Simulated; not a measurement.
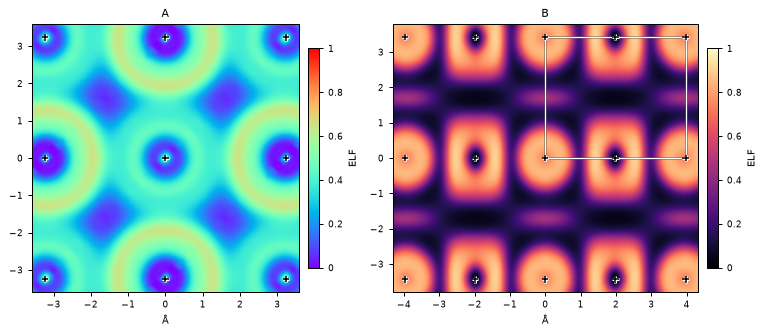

The ELF of 2 systems, each on a plane through atoms (crosses mark nuclei in the plane).

The calculation used Kohn-Sham DFT of a periodic cell, HSE06 form with a typed share of exact exchange, built-in PAW.

System 1: BiTe, the (010) plane of the conventional cell. Space group Fm-3m.

```
Bi Te
1.0
     6.47000    0.00000    0.00000
     0.00000    6.47000    0.00000
     0.00000    0.00000    6.47000
Bi Te
4 4
Direct
  0.00000 0.00000 0.00000
  0.50000 0.50000 0.00000
  0.50000 0.00000 0.50000
  0.00000 0.50000 0.50000
  0.50000 0.00000 0.00000
  0.00000 0.50000 0.00000
  0.00000 0.00000 0.50000
  0.50000 0.50000 0.50000
```

System 2: HfN, the (11̄0) plane of the conventional cell. Space group P6/mmm; a generated structure, not necessarily the stable one; computed pressure about 4 GPa in this cell.

```
CELL_PARAMETERS angstrom
3.43321 0.00000 0.00000
-1.71660 2.97324 0.00000
0.00000 0.00000 3.96982
ATOMIC_POSITIONS crystal
Hf 0.00000 0.00000 0.50000
N 0.00000 0.00000 0.00000
```

Q: Which map belongs to which system?

A: Panel A is system 1, BiTe: the plane holds Bi and Te. Bi–Te (3.23 Å): the ELF peaks at about 0.65 in the valence shell of Te, 1.3 Å from its nucleus, and drops to about 0.40 between the two atoms. Panel B is system 2, HfN: the plane holds Hf and N. Hf–N (1.98 Å): the ELF peaks at about 0.90 in the valence shell of N, 0.5 Å from its nucleus, and drops to about 0.25 between the two atoms; no shared electron pair shows on this line.

Of two timed runs behind this (inputs of 2 atoms), the shorter took 22 s of wall time and the longer 23 s, on 2 threads of Arm Neoverse V1 or Intel Xeon Platinum 8259CL (Skylake/Cascade Lake). Launch command: `dft run input.yaml --threads 2 --pin off --max-ram 5632MiB --backend cpu --events-out ev --progress --plain --runs-dir out`. The hosts were shared, and the program was a development build.
